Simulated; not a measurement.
Structure data:

```xyz
12
Lattice="4.2078 0.0000 0.0000 -2.1039 3.6440 0.0000 0.0000 0.0000 20.6519" Properties=species:S:1:pos:R:3 pbc="T T T"
Al    2.1039    1.2147    6.8789
In    0.0000    2.4294    3.4562
As    0.0000    0.0000    2.4646
As    0.0000    2.4294    6.1312
Al    0.0000    2.4294   13.7629
In    0.0000    0.0000   10.3401
As    2.1039    1.2147    9.3486
As    0.0000    0.0000   13.0152
Al    0.0000    0.0000   20.6469
In    2.1039    1.2147   17.2241
As    0.0000    2.4294   16.2326
As    2.1039    1.2147   19.8992
```

Question: What would you see if this were drawn?

Answer: The stoichiometry is AlInAs2. The lattice is rhombohedral (trigonal R) and the space group R3m (No. 160). In the cell are 3 Al, 3 In, 6 As, which makes 3 formula units. The polyhedra are AlAs4 tetrahedra and InAs4 tetrahedra; they share corners. Al is coordinated by four As in a tetrahedral arrangement at 2.47 to 2.54 Å. Each In atom has four As in a tetrahedral arrangement at 2.62 to 2.68 Å around it. As takes two kinds of site: 3a with three In and one Al in a distorted tetrahedral arrangement (2.62 Å to In, 2.47 Å to Al); 3a with three Al and one In in a tetrahedral arrangement (2.54 Å to Al, 2.68 Å to In). The bonds build a three-dimensional framework.

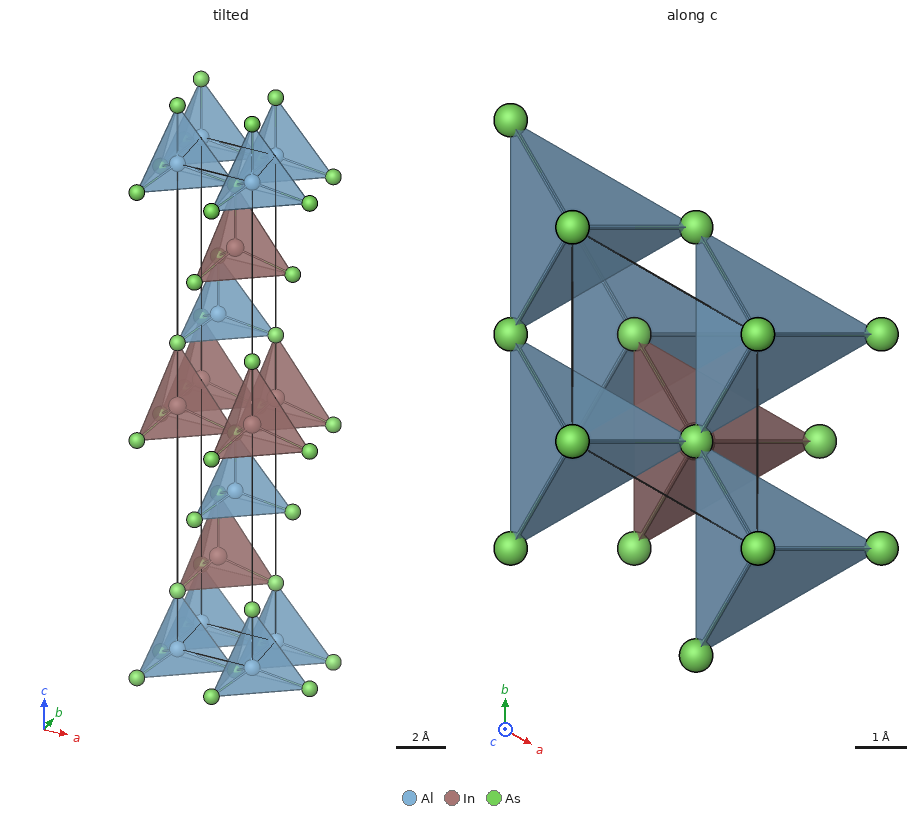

Polyhedral representation of a periodic structure, projected slightly off an axis and along the c axis. The edges of the conventional unit cell are marked. A few atoms beyond the faces are included.

Starting structure: a structure listed in the Materials Project, with elements exchanged, so it need not be a known form of the compound. Earlier steps of the study may have refined or changed the cell and positions. The program was used for an electronic-structure calculation on it.

Cost: the run behind this (4 atoms in its input, 3 SCF iterations) took 71 s of wall time on one thread of Arm Neoverse V1, with a peak memory of 0.65 GiB. Launch command: `dft run input.yaml --threads 1 --pin off --max-ram 2560MiB --backend cpu --events-out ev --progress --plain --runs-dir out`. The host was shared with other jobs. The program was a development build.
